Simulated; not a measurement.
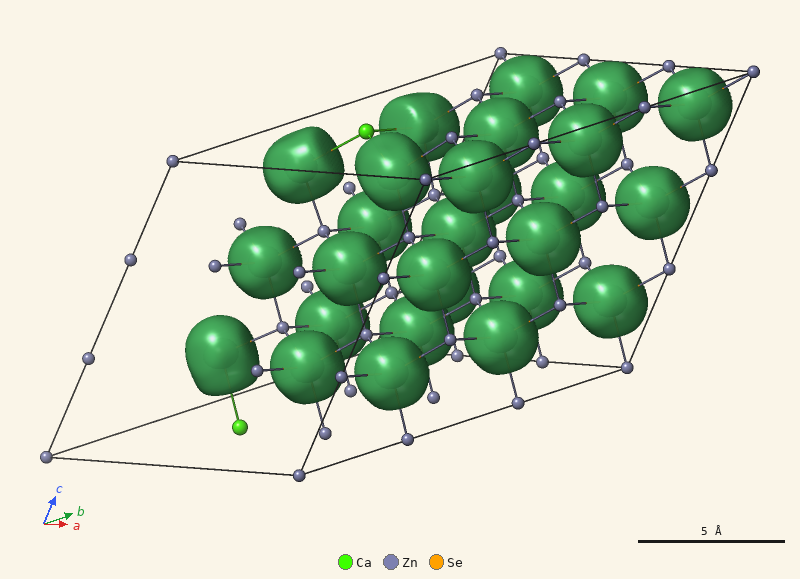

Figure. CaZn₂₆Se₂₇ (cell with a defect). Isosurface of the electron localisation function at 0.65 (green), seen at an oblique angle. Core shells and regions of very low density are left out. Sticks mark near contacts.

Theory: DFT PBE, scalar-relativistic, plane waves, PAW.

Core electrons are frozen (PAW), and the valence fields are smoothed inside the atomic spheres.

> Describe the localisation domains.

The ELF exceeds this value in 27 regions wrapped around Se (the valence shell of each), counted in one cell of 54 atoms. Any copies at cell faces, edges or corners count once.

Values along the shortest contacts:
Zn–Se (2.45 Å): the ELF is about 0.60 at the midpoint. Ca–Se (2.74 Å): the ELF is about 0.45 at the midpoint (an ionic contact with no shared pair).

> Does the calculation make it a metal, or give it a gap?

It is gapped, with a Kohn–Sham gap of 1.2 eV on the k-point mesh (the band edges may lie off the mesh, which would make the gap smaller).

The PBE relaxation behind this (54 atoms in its input) took 2.8 min (wall time) on 8 threads of Arm Neoverse V1, with a peak memory of 7.5 GiB. The host was shared, so the time is rough. The program was a development build.
